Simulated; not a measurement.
InP3

The calculation's input:

```
crystal:
  lattice:
    - [3.6406870337, 2.101951639, 3.2137887751]
    - [-3.6406870337, 2.101951639, 3.2137887751]
    - [0.0, -4.3481179636, 3.3081111828]
  atoms:
    - { symbol: In, position: [0.2732789044, 0.2732789044, 0.2732789044] }
    - { symbol: In, position: [0.7267210956, 0.7267210956, 0.7267210956] }
    - { symbol: P, position: [0.7947108827, 0.2411926312, 0.7947108827] }
    - { symbol: P, position: [0.7947108827, 0.7947108827, 0.2411926312] }
    - { symbol: P, position: [0.2411926312, 0.7947108827, 0.7947108827] }
    - { symbol: P, position: [0.2052891173, 0.7588073688, 0.2052891173] }
    - { symbol: P, position: [0.7588073688, 0.2052891173, 0.2052891173] }
    - { symbol: P, position: [0.2052891173, 0.2052891173, 0.7588073688] }
basis:
  ecutwfc: 420
kpoints:
  mp_grid: { grid: [6, 6, 6] }
hamiltonian:
  xc: pbesol
scf:
  occupations: { method: gaussian, width: 0.1 }
output:
  forces: true
  stress: true
  eigenvalues: true
  write_density: true
  write_potential: true
  elf: true
  volumetric_format: npy
relax:
  adjacent_minimum: "off"
  f_tol: 0.008
  max_steps: 40
  cell: { stress_tol: 0.015, fix: [a, b, gamma] }
```

Command:

```sh
dft run input.yaml --threads 2 --pin off --max-ram 5120MiB --backend cpu --events-out ev --progress --plain --runs-dir out
```

Below, planes, directions and counts refer to the conventional cell (a = 7.68 Å, b = 7.28 Å, c = 5.51 Å, α = 90.00°, β = 94.13°, γ = 90.00°).

The fields are those of the run's last geometry, not of the input's.

Space group C2/m; changed on purpose from its base cell (biaxial strain in the a-b plane, c and atoms relaxed: -2.0 %).

These are results of DFT PBEsol, scalar-relativistic, plane waves, PAW, not measurements.

### What will maps of the valence pseudo-density and electron localisation function show?

In–P (2.61 Å): the density is about 0.4 e/Å³ at the midpoint; the ELF peaks at about 0.90 in the valence shell of P, 0.8 Å from its nucleus, and is about 0.55 at the midpoint.
In–P (2.80 Å): the density is about 0.28 e/Å³ at the midpoint; the ELF peaks at about 0.90 in the valence shell of P, 0.8 Å from its nucleus, and drops to about 0.20 between the two atoms.

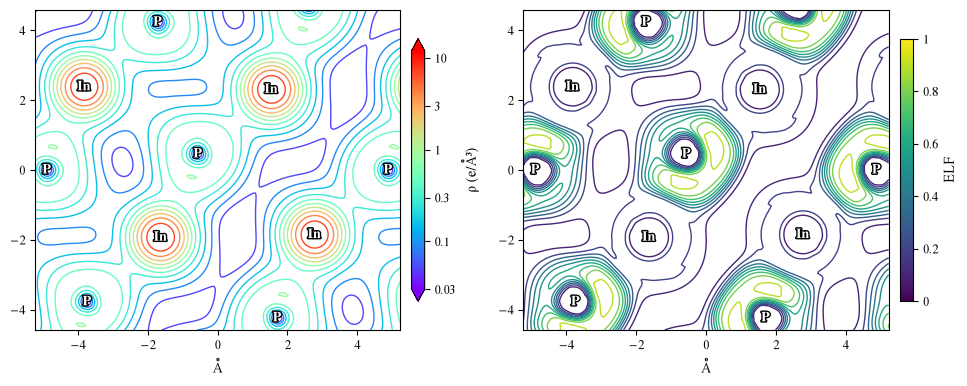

Computed valence pseudo-density and electron localisation function on the (111) plane of the conventional cell, in this order. 

Core electrons are frozen (PAW), and the valence fields are smoothed inside the atomic spheres.

Cost: the PBEsol cell relaxation behind this (8 atoms in its input) took 2.9 min (wall time) on 2 threads of Arm Neoverse N1, with a peak memory of 0.61 GiB. The host was shared with other jobs. The program was a development build.
